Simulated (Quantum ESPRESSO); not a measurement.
# TiO: relaxation of cell and atoms (part 2 of 2)

TiO (P-6m2, 2 atoms in the cell); Kohn-Sham DFT of a periodic cell, PBEsol, DFT+U, GBRV 1.5 PBEsol, no spin polarisation (Quantum ESPRESSO 7.5); cutoff 612.26 eV, 10×10×8 k-mesh, fermi-dirac of 0.05 eV. The structure derives from an entry of the Crystallography Open Database.

Geometry of the input (Å; fractional positions):
```
3.0310  0.0000  0.0000
-1.5155  2.6249  0.0000
0.0000  0.0000  3.2377
Ti 0.6667  0.3333  0.0000
O  0.0000  0.0000  0.5000
```

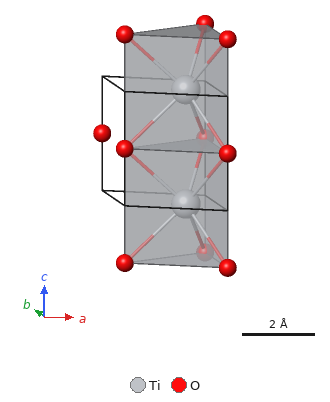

The structure as given in the input (polyhedral view of the cell of the calculation, seen slightly off an axis; polyhedra are completed across the faces of the cell).

**Log, continued**
```
     total energy              =    -151.54484270 Ry
     estimated scf accuracy    <       0.00000007 Ry

     iteration #  9     ecut=    45.00 Ry     beta= 0.30
     Davidson diagonalization with overlap
     ethr =  3.74E-10,  avg # of iterations =  2.0

     negative rho (up, down):  9.036E-04 0.000E+00

     total energy              =    -151.54484274 Ry
     estimated scf accuracy    <          6.1E-10 Ry

     iteration # 10     ecut=    45.00 Ry     beta= 0.30
     Davidson diagonalization with overlap
     ethr =  3.41E-12,  avg # of iterations =  2.0

     negative rho (up, down):  9.035E-04 0.000E+00

     total energy              =    -151.54484276 Ry
     estimated scf accuracy    <          3.4E-10 Ry

     iteration # 11     ecut=    45.00 Ry     beta= 0.30
     Davidson diagonalization with overlap
     ethr =  1.89E-12,  avg # of iterations =  1.1

     negative rho (up, down):  9.034E-04 0.000E+00

     End of self-consistent calculation

     =================== HUBBARD OCCUPATIONS ===================
     ------------------------ ATOM    1 ------------------------
     Tr[ns(  1)] =   2.56590
     eigenvalues:
       0.133  0.133  0.320  0.320  0.379
     eigenvectors (columns):
       0.000  0.000 -0.000  0.000  1.000
       0.292  0.956  0.000  0.000 -0.000
       0.956 -0.292  0.000 -0.000 -0.000
       0.000 -0.000  0.615  0.789 -0.000
       0.000 -0.000 -0.789  0.615 -0.000
     occupation matrix ns (before diag.):
       0.379 -0.000 -0.000 -0.000 -0.000
      -0.000  0.133 -0.000  0.000  0.000
      -0.000 -0.000  0.133 -0.000 -0.000
      -0.000  0.000 -0.000  0.320  0.000
      -0.000  0.000 -0.000  0.000  0.320

     Number of occupied Hubbard levels =    2.5659

          k = 0.0000 0.0000 0.0000 (   635 PWs)   bands (ev):

   -40.2573 -16.5156 -16.1520 -16.1520  -4.5687  11.6556  11.6556  11.9021
    14.3643  19.0513  19.1573  19.1573  19.7891  19.7891  31.5484  34.6077
    34.6077  35.9903

          k = 0.0000 0.0000 0.1353 (   653 PWs)   bands (ev):

   -40.2456 -16.6355 -16.1436 -16.1436  -4.3775  10.9927  11.7163  11.7163
    15.1594  18.6090  18.6090  19.5471  20.0600  20.0600  31.5919  34.9995
    34.9995  35.0424

          k = 0.0000 0.0000 0.2706 (   653 PWs)   bands (ev):

   -40.2171 -16.9147 -16.1233 -16.1233  -3.9064   9.5104  11.8596  11.8596
    16.5152  17.9273  17.9273  20.0515  20.0515  20.8081  30.2013  35.3981
    36.1538  36.1538

          k = 0.0000 0.0000 0.4059 (   660 PWs)   bands (ev):

   -40.1883 -17.1813 -16.1029 -16.1029  -3.4133   8.3331  11.9942  11.9942
    17.5459  17.5459  17.7405  19.7325  19.7325  22.5650  27.6431  37.2507
    37.3703  37.7644

          k =-0.0000-0.0000-0.5412 (   672 PWs)   bands (ev):

   -40.1763 -17.2884 -16.0945 -16.0945  -3.1997   7.8827  12.0458  12.0458
    17.4541  17.4541  18.2516  19.5357  19.5357  24.2864  25.5756  36.6667
    38.5139  38.7158

          k = 0.0000 0.1252-0.0000 (   651 PWs)   bands (ev):

   -40.2435 -16.5033 -16.2464 -16.1705  -4.4382  11.1817  11.6927  11.7846
    14.5637  18.9375  19.2364  19.6358  19.7390  19.8928  31.3388  34.4376
    34.8996  35.6723

          k = 0.0000 0.1252 0.1353 (   653 PWs)   bands (ev):

   -40.2319 -16.6213 -16.2344 -16.1618  -4.2649  10.9425  11.3061  11.7297
    15.2460  18.5268  18.6691  19.7420  20.0868  20.4429  31.3407  34.2649
    35.2525  35.3407

          k = 0.0000 0.1252 0.2706 (   654 PWs)   bands (ev):

   -40.2037 -16.8939 -16.2085 -16.1409  -3.8397   9.5807  11.4962  11.8090
    16.3881  18.0231  18.0450  19.8376  20.1615  21.5491  30.1614  34.3450
    36.0780  36.3149

          k = 0.0000 0.1252 0.4059 (   658 PWs)   bands (ev):

   -40.1753 -17.1539 -16.1835 -16.1199  -3.3986   8.4780  11.6928  11.8706
    16.9497  17.7398  18.2988  19.5497  19.9065  23.1826  27.8230  35.0208
    37.4530  37.8860

          k = 0.0000 0.1252-0.5412 (   670 PWs)   bands (ev):

   -40.1634 -17.2584 -16.1732 -16.1112  -3.2090   8.0575  11.7700  11.8896
    16.9956  17.6839  18.6846  19.3471  19.7315  24.9655  25.7113  35.1272
    38.4475  39.0095

          k = 0.0000 0.2503-0.0000 (   656 PWs)   bands (ev):

   -40.2070 -16.4868 -16.4707 -16.2186  -4.0959  10.1717  11.4966  11.7777
    14.9978  18.5386  19.4861  19.6103  20.1186  20.9227  30.9406  33.8658
    35.1838  35.6212

          k = 0.0000 0.2503 0.1353 (   659 PWs)   bands (ev):

   -40.1958 -16.5894 -16.4606 -16.2093  -3.9704  10.2348  10.9702  11.7498
    15.4352  18.4396  18.8721  19.8352  20.1528  21.6521  30.8732  33.2194
    35.4447  35.8458

          k = 0.0000 0.2503 0.2706 (   653 PWs)   bands (ev):

   -40.1685 -16.8401 -16.4258 -16.1867  -3.6673   9.6758  10.7158  11.6673
    16.1508  18.3366  18.4277  19.6849  20.4060  22.8855  30.0785  32.6841
    36.1080  36.5320

          k = 0.0000 0.2503 0.4059 (   655 PWs)   bands (ev):

   -40.1409 -17.0817 -16.3906 -16.1641  -3.3616   8.8154  10.9584  11.5642
    16.4337  18.3064  18.8158  19.4169  20.3155  24.3758  28.2847  32.9213
    36.8152  37.5454

          k = 0.0000 0.2503-0.5412 (   660 PWs)   bands (ev):

   -40.1294 -17.1793 -16.3759 -16.1547  -3.2331   8.4815  11.0658  11.5159
    16.4695  18.3268  19.1401  19.2830  20.2031  25.9599  26.4684  33.1368
    36.8772  38.2164

          k = 0.0000 0.3755-0.0000 (   652 PWs)   bands (ev):

   -40.1615 -16.7720 -16.4303 -16.2776  -3.6679   9.1725  11.1725  11.8582
    15.1973  18.5769  19.4558  19.8873  20.3117  22.2474  30.5273  32.9398
    35.0597  36.2664

          k = 0.0000 0.3755 0.1353 (   657 PWs)   bands (ev):

   -40.1507 -16.7550 -16.5243 -16.2674  -3.6043   9.2596  10.8316  11.7474
    15.4888  18.6117  19.1863  20.0139  20.2616  22.9149  30.4458  32.2059
    35.3614  36.2161

          k = 0.0000 0.3755 0.2706 (   650 PWs)   bands (ev):

   -40.1245 -16.7868 -16.6723 -16.2429  -3.4571   9.3366  10.2915  11.4804
    16.0050  18.6893  19.0459  19.8156  20.6332  24.1086  29.9271  31.4833
    35.3835  36.0709

          k = 0.0000 0.3755 0.4059 (   653 PWs)   bands (ev):

   -40.0981 -16.9915 -16.6397 -16.2182  -3.3180   9.0806  10.1986  11.2160
    16.2647  19.0422  19.1370  19.7548  20.7394  25.3029  28.8519  31.4369
    34.8141  35.9187

          k = 0.0000 0.3755-0.5412 (   658 PWs)   bands (ev):

   -40.0870 -17.0801 -16.6204 -16.2080  -3.2625   8.9135  10.2394  11.1076
    16.3200  19.1724  19.2282  19.8425  20.7195  26.0676  28.0057  31.5951
    34.3374  35.8606

          k = 0.0000 0.5006-0.0000 (   652 PWs)   bands (ev):

   -40.1243 -16.9943 -16.3975 -16.3248  -3.3138   8.4747  10.9308  11.9043
    15.0145  19.1334  19.3342  20.2972  20.4036  23.2941  29.6729  32.4282
    35.2955  36.3165

          k = 0.0000 0.5006 0.1353 (   655 PWs)   bands (ev):

   -40.1139 -16.9693 -16.4875 -16.3140  -3.3037   8.5622  10.7091  11.7261
    15.3325  19.0083  19.4366  20.2832  20.4380  23.8766  29.5481  31.9294
    35.1667  35.9647

          k = 0.0000 0.5006 0.2706 (   657 PWs)   bands (ev):

   -40.0885 -16.9094 -16.6993 -16.2879  -3.2878   8.7585  10.2743  11.3244
    15.9565  18.8900  19.6888  20.2278  20.7462  24.9295  29.2111  31.2925
    34.3691  35.1508

          k = 0.0000 0.5006 0.4059 (   651 PWs)   bands (ev):

   -40.0630 -16.9194 -16.8346 -16.2617  -3.2838   8.9880   9.8585  10.9552
    16.3822  19.1549  19.9608  20.2485  21.0044  25.6978  28.9222  31.0215
    33.0459  34.3964

          k = 0.0000 0.5006-0.5412 (   648 PWs)   bands (ev):

   -40.0524 -16.9988 -16.8136 -16.2508  -3.2856   9.1657   9.6073  10.8102
    16.5127  19.3326  20.0834  20.3161  21.0941  25.9766  28.7861  30.9989
    32.3470  34.1007

          k =-0.0000-0.6258 0.0000 (   656 PWs)   bands (ev):

   -40.1099 -17.0775 -16.3849 -16.3428  -3.1760   8.2252  10.8427  11.9177
    14.8857  19.2886  19.4518  20.4246  20.4768  23.7783  29.0261  32.4059
    35.4730  36.1818

          k =-0.0000-0.6258 0.1353 (   662 PWs)   bands (ev):

   -40.0996 -17.0502 -16.4727 -16.3318  -3.1871   8.3112  10.6602  11.7140
    15.2351  19.1657  19.5146  20.4755  20.5460  24.3006  28.9059  32.0332
    35.0630  35.7292

          k =-0.0000-0.6258 0.2706 (   652 PWs)   bands (ev):

   -40.0747 -16.9837 -16.6807 -16.3051  -3.2229   8.5272  10.2787  11.2644
    15.9500  18.9280  19.9909  20.4978  20.7548  25.2447  28.7033  31.4139
    33.9484  34.7212

          k =-0.0000-0.6258 0.4059 (   644 PWs)   bands (ev):

   -40.0495 -16.9183 -16.8813 -16.2782  -3.2709   8.8494   9.8198  10.8600
    16.4841  19.1972  20.3440  20.4915  21.0650  25.7711  28.7346  31.0793
    32.4288  33.7937

          k =-0.0000-0.6258-0.5412 (   640 PWs)   bands (ev):

   -40.0390 -16.9674 -16.8865 -16.2670  -3.2942   9.2362   9.3739  10.7029
    16.6607  19.4187  20.4531  20.5267  21.2284  25.8830  28.8046  31.0858
    31.5949  33.4248

          k = 0.1084 0.1877 0.0000 (   655 PWs)   bands (ev):

   -40.2183 -16.4808 -16.4068 -16.2107  -4.2019  10.4860  11.5838  11.7151
    14.9008  18.5751  19.4257  19.6026  20.1028  20.5778  31.0512  34.0811
    35.2987  35.3810

          k = 0.1084 0.1877 0.1353 (   653 PWs)   bands (ev):

   -40.2070 -16.5971 -16.3872 -16.2014  -4.0614  10.5591  10.9601  11.7264
    15.4092  18.3651  18.8541  19.8154  20.1283  21.3151  30.9963  33.6451
    34.8911  36.1222

          k = 0.1084 0.1877 0.2706 (   658 PWs)   bands (ev):

   -40.1794 -16.8566 -16.3533 -16.1790  -3.7202   9.6817  10.9202  11.6962
    16.2424  18.0584  18.4537  19.7032  20.3333  22.5251  30.1157  33.1187
    35.6736  37.1436

          k = 0.1084 0.1877 0.4059 (   658 PWs)   bands (ev):

   -40.1516 -17.1041 -16.3212 -16.1565  -3.3726   8.7227  11.1684  11.6578
    16.5549  18.0802  18.7513  19.3898  20.2007  24.0574  28.1483  33.4163
    37.0191  38.4515

          k = 0.1084 0.1877-0.5412 (   656 PWs)   bands (ev):

   -40.1399 -17.2038 -16.3080 -16.1472  -3.2255   8.3579  11.2566  11.6496
    16.5787  18.1213  19.1274  19.1753  20.0632  25.9000  26.0350  33.6392
    37.6857  38.3590

          k = 0.1084 0.3129-0.0000 (   653 PWs)   bands (ev):

   -40.1773 -16.6525 -16.4443 -16.2808  -3.8165   9.5847  11.2870  11.6879
    15.3341  18.2264  19.3552  19.7907  20.4089  21.9347  30.7280  33.3254
    35.0930  35.9926

          k = 0.1084 0.3129 0.1353 (   653 PWs)   bands (ev):

   -40.1664 -16.6457 -16.5338 -16.2705  -3.7311   9.6983  10.8119  11.6538
    15.6487  18.1913  19.1736  19.9107  20.2945  22.5879  30.6402  32.7662
    34.6115  36.8857

          k = 0.1084 0.3129 0.2706 (   655 PWs)   bands (ev):

   -40.1398 -16.7990 -16.5736 -16.2454  -3.5291   9.6757  10.2353  11.4848
    16.1580  18.2587  19.0294  19.7378  20.5512  23.7607  30.1194  31.8060
    35.0061  37.4159

          k = 0.1084 0.3129 0.4059 (   657 PWs)   bands (ev):

   -40.1129 -17.0228 -16.5347 -16.2203  -3.3317   9.0514  10.3836  11.3411
    16.3143  18.6595  19.1906  19.5311  20.6090  25.0537  28.7390  31.7580
    35.7112  36.2874

          k = 0.1084 0.3129-0.5412 (   662 PWs)   bands (ev):

   -40.1018 -17.1146 -16.5173 -16.2098  -3.2509   8.7873  10.4482  11.3110
    16.3149  18.8836  19.1421  19.6658  20.5520  26.0670  27.5363  32.0262
    35.1433  36.4318

          k = 0.1084 0.4381-0.0000 (   656 PWs)   bands (ev):

   -40.1359 -16.8885 -16.4077 -16.3512  -3.4243   8.8303  11.0180  11.6097
    15.4416  18.4804  19.1049  20.0952  20.6481  23.2901  30.2180  32.4980
    35.3065  36.2477

          k = 0.1084 0.4381 0.1353 (   650 PWs)   bands (ev):

   -40.1254 -16.8665 -16.4991 -16.3397  -3.3971   8.9358  10.7025  11.5126
    15.6866  18.4478  19.3768  19.9865  20.5794  23.8242  30.1144  32.0449
    34.5395  36.7864

          k = 0.1084 0.4381 0.2706 (   649 PWs)   bands (ev):

   -40.0998 -16.8210 -16.7067 -16.3121  -3.3391   9.1202  10.1621  11.2412
    16.1371  18.6698  19.4839  20.0102  20.7277  24.8107  29.7553  31.2386
    34.1315  35.8626

          k = 0.1084 0.4381 0.4059 (   649 PWs)   bands (ev):

   -40.0740 -16.9408 -16.7422 -16.2843  -3.2912   9.1541   9.8044  11.0475
    16.3741  19.1393  19.5637  20.1053  20.9399  25.6629  29.2002  30.8136
    33.5841  34.7023

          k = 0.1084 0.4381-0.5412 (   648 PWs)   bands (ev):

   -40.0632 -17.0242 -16.7213 -16.2727  -3.2743   9.1213   9.6847  11.0074
    16.4239  19.2800  19.7144  20.2086  20.9920  26.0724  28.7621  30.9539
    32.6756  34.7274

          k = 0.1084 0.5632-0.0000 (   660 PWs)   bands (ev):

   -40.1101 -17.0303 -16.3945 -16.3850  -3.1766   8.4101  10.8632  11.5367
    15.3162  18.9496  19.1572  20.0460  20.7640  24.3473  29.3247  32.2415
    35.6774  36.1180

          k = 0.1084 0.5632 0.1353 (   654 PWs)   bands (ev):

   -40.0998 -17.0040 -16.4729 -16.3821  -3.1874   8.5024  10.6509  11.3911
    15.5763  18.8967  19.4675  20.0427  20.7191  24.7639  29.2146  31.9294
    34.7599  36.0022

          k = 0.1084 0.5632 0.2706 (   653 PWs)   bands (ev):

   -40.0748 -16.9401 -16.6803 -16.3530  -3.2214   8.6946  10.2306  11.0640
    16.1324  18.9978  19.8420  20.2192  20.8071  25.5048  28.9763  31.3607
    33.7686  34.5946

          k = 0.1084 0.5632 0.4059 (   647 PWs)   bands (ev):

   -40.0497 -16.8937 -16.8640 -16.3236  -3.2660   8.9172   9.7272  10.8730
    16.5486  19.2935  20.0948  20.4873  21.0912  25.9027  28.9224  30.9240
    32.3406  33.6737

          k = 0.1084 0.5632-0.5412 (   646 PWs)   bands (ev):

   -40.0392 -16.9677 -16.8452 -16.3114  -3.2875   9.2339   9.2694  10.8333
    16.6806  19.4261  20.2711  20.6069  21.2428  25.9810  29.0152  30.8936
    31.2303  33.6086

          k = 0.2168 0.3755 0.0000 (   646 PWs)   bands (ev):

   -40.1404 -16.8179 -16.4116 -16.3930  -3.4661   9.0840  11.0596  11.3249
    15.8726  17.8848  18.9309  20.0519  20.8269  23.4271  30.4727  32.5619
    35.3858  36.1478

          k = 0.2168 0.3755 0.1353 (   653 PWs)   bands (ev):

   -40.1298 -16.7981 -16.5029 -16.3807  -3.4326   9.2295  10.5976  11.3355
    16.0706  17.9055  19.2822  19.9654  20.6733  23.9098  30.3597  32.4468
    33.7646  37.9143

          k = 0.2168 0.3755 0.2706 (   645 PWs)   bands (ev):

   -40.1041 -16.7772 -16.6910 -16.3511  -3.3581   9.5258   9.8714  11.1534
    16.3577  18.3174  19.5230  19.9580  20.6980  24.8170  30.1214  31.2239
    33.6857  36.4894

          k = 0.2168 0.3755 0.4059 (   654 PWs)   bands (ev):

   -40.0782 -16.9493 -16.6795 -16.3212  -3.2925   9.3143   9.6704  11.0898
    16.4133  19.0366  19.4796  20.0562  20.9085  25.6640  29.5158  30.5005
    33.8490  34.6738

          k = 0.2168 0.3755-0.5412 (   658 PWs)   bands (ev):

   -40.0674 -17.0340 -16.6594 -16.3087  -3.2677   9.1146   9.6622  11.1324
    16.3936  19.2670  19.5494  20.1826  20.9575  26.1250  28.7913  30.8996
    32.6751  34.9589

          k = 0.2168 0.5006 0.0000 (   650 PWs)   bands (ev):

   -40.1103 -16.9314 -16.5006 -16.3850  -3.1777   8.8006  10.8970  10.9000
    16.1894  18.1579  18.5770  19.8290  21.1368  25.0813  29.9337  31.7876
    36.0765  36.2525

          k = 0.2168 0.5006 0.1353 (   653 PWs)   bands (ev):

   -40.1000 -16.9071 -16.4882 -16.4708  -3.1880   8.9267  10.4941  10.9324
    16.3024  18.1913  19.1413  19.8280  20.9699  25.3712  29.8247  31.7759
    33.9698  37.1270

          k = 0.2168 0.5006 0.2706 (   651 PWs)   bands (ev):

   -40.0750 -16.8492 -16.6779 -16.4525  -3.2189   9.0936   9.9929  10.7797
    16.5303  18.7304  19.6872  20.0799  20.8219  25.8582  29.5158  31.4560
    32.7696  34.9495

          k = 0.2168 0.5006 0.4059 (   648 PWs)   bands (ev):

   -40.0499 -16.8885 -16.7803 -16.4181  -3.2581   9.0624   9.5481  10.8883
    16.6790  19.3831  19.7566  20.5262  21.0748  26.1016  29.4142  30.4288
    32.2525  33.5143

          k = 0.2168 0.5006-0.5412 (   642 PWs)   bands (ev):

   -40.0394 -16.9682 -16.7578 -16.4037  -3.2767   9.0466   9.3238  11.0050
    16.7159  19.4379  20.0507  20.6630  21.2662  26.1439  29.5359  30.4034
    30.7433  33.8028

          k = 0.2168 0.6258-0.0000 (   662 PWs)   bands (ev):

   -40.0987 -16.9706 -16.5452 -16.3748  -3.0661   8.7202  10.7092  10.8393
    16.2059  18.4413  18.8469  19.2531  21.2466  26.0328  29.3726  31.4798
    36.3414  36.5512

          k = 0.2168 0.6258 0.1353 (   652 PWs)   bands (ev):

   -40.0886 -16.9448 -16.5311 -16.4599  -3.0936   8.8239  10.5501  10.6721
    16.3057  18.6867  19.0890  19.4724  21.0667  26.2148  29.3325  31.4036
    34.4879  36.3199

          k = 0.2168 0.6258 0.2706 (   653 PWs)   bands (ev):

   -40.0639 -16.8822 -16.6637 -16.4943  -3.1654   8.9164  10.1375  10.5517
    16.5801  19.1818  19.5381  20.0905  20.8442  26.4125  29.1457  31.3295
    32.8922  34.1709

          k = 0.2168 0.6258 0.4059 (   644 PWs)   bands (ev):

   -40.0390 -16.8631 -16.8174 -16.4582  -3.2442   8.8494   9.6176  10.8085
    16.8289  19.5284  19.9347  20.6653  21.0950  26.2940  29.0635  30.6354
    31.8421  32.9832

          k = 0.2168 0.6258-0.5412 (   646 PWs)   bands (ev):

   -40.0287 -16.9429 -16.7919 -16.4430  -3.2789   8.8170   9.3883  10.9586
    16.9164  19.5176  20.2589  20.8281  21.3795  26.1543  29.4379  30.0247
    30.6402  33.3233

          k = 0.3252 0.5632 0.0000 (   656 PWs)   bands (ev):

   -40.0945 -16.8909 -16.6608 -16.3710  -3.0242   9.0867  10.1325  10.8376
    16.9957  18.1280  18.2356  19.0644  21.4405  26.9781  29.6730  30.6045
    37.0311  37.3340

          k = 0.3252 0.5632 0.1353 (   657 PWs)   bands (ev):

   -40.0844 -16.8656 -16.6451 -16.4556  -3.0580   9.2349  10.0004  10.6081
    16.9011  18.3089  18.8624  19.2462  21.2367  26.9943  29.7284  30.6467
    34.4233  36.9094

          k = 0.3252 0.5632 0.2706 (   651 PWs)   bands (ev):

   -40.0598 -16.8044 -16.6562 -16.6063  -3.1434   9.1535   9.9842  10.3094
    16.8973  18.9824  19.5718  19.9456  20.8970  26.8606  29.4072  31.3874
    32.0878  34.2544

          k = 0.3252 0.5632 0.4059 (   637 PWs)   bands (ev):

   -40.0350 -16.8538 -16.7413 -16.5665  -3.2341   8.7984   9.6048  10.7790
    16.9960  19.5903  19.8381  20.7774  21.0282  26.5133  29.1709  30.3948
    31.7636  32.6869

          k = 0.3252 0.5632-0.5412 (   640 PWs)   bands (ev):

   -40.0247 -16.9334 -16.7162 -16.5495  -3.2732   8.6464   9.4412  11.0158
    17.0483  19.5552  20.2009  20.8981  21.4353  26.2866  29.5225  29.7410
    30.4280  33.2104

     the Fermi energy is    17.5053 ev

!    total energy              =    -151.54484277 Ry
     estimated scf accuracy    <          9.5E-13 Ry
     smearing contrib. (-TS)   =      -0.00004782 Ry
     internal energy E=F+TS    =    -151.54479495 Ry

     The total energy is F=E-TS. E is the sum of the following terms:
     one-electron contribution =     -29.62497823 Ry
     hartree contribution      =      25.84415107 Ry
     xc contribution           =     -25.30143169 Ry
     ewald contribution        =    -122.52869392 Ry
     Hubbard energy            =       0.06615782 Ry

     convergence has been achieved in  11 iterations

     negative rho (up, down):  9.034E-04 0.000E+00

     Forces acting on atoms (cartesian axes, Ry/au):

     atom    1 type  1   force =    -0.00000000   -0.00000000   -0.00000000
     atom    2 type  2   force =     0.00000000    0.00000000    0.00000000

     Total force =     0.000000     Total SCF correction =     0.000000

     Computing stress (Cartesian axis) and pressure

     negative rho (up, down):  9.034E-04 0.000E+00
          total   stress  (Ry/bohr**3)                   (kbar)     P=        0.90
   0.00000818  -0.00000000   0.00000000            1.20       -0.00        0.00
   0.00000000   0.00000818  -0.00000000            0.00        1.20       -0.00
   0.00000000   0.00000000   0.00000204            0.00        0.00        0.30

=------------------------------------------------------------------------------=
   JOB DONE.
=------------------------------------------------------------------------------=
```

**Results in brief**

```json
{"quantity": "outcome", "value": "converged"}
{"quantity": "space group (tolerance 0.01 Å)", "value": "P-6m2 (187)"}
{"quantity": "electrons treated", "value": "18"}
{"quantity": "free energy", "value": "−2061.8726 eV"}
{"quantity": "Fermi energy", "value": "17.505 eV"}
{"quantity": "gap on the k-point mesh", "value": "none (metallic)"}
{"quantity": "pressure", "value": "0.09 GPa"}
{"quantity": "final volume", "value": "18.96 Å³"}
{"quantity": "largest force (length of the vector) at the end", "value": "under 0.001 eV/Å"}
{"quantity": "final cell", "value": "a = 2.796 Å, b = 2.796 Å, c = 2.800 Å, α = 90.00°, β = 90.00°, γ = 120.00°"}
{"quantity": "hardware", "value": "2 threads of Intel Xeon @ 2.50GHz (Skylake/Cascade Lake), 189 GiB of memory available, shared host"}
{"quantity": "wall time", "value": "2.7 min (CPU time 5.2 min)"}
{"quantity": "peak memory", "value": "0.2 GiB"}
```

**Remarks**

Notes on the run: negative rho.
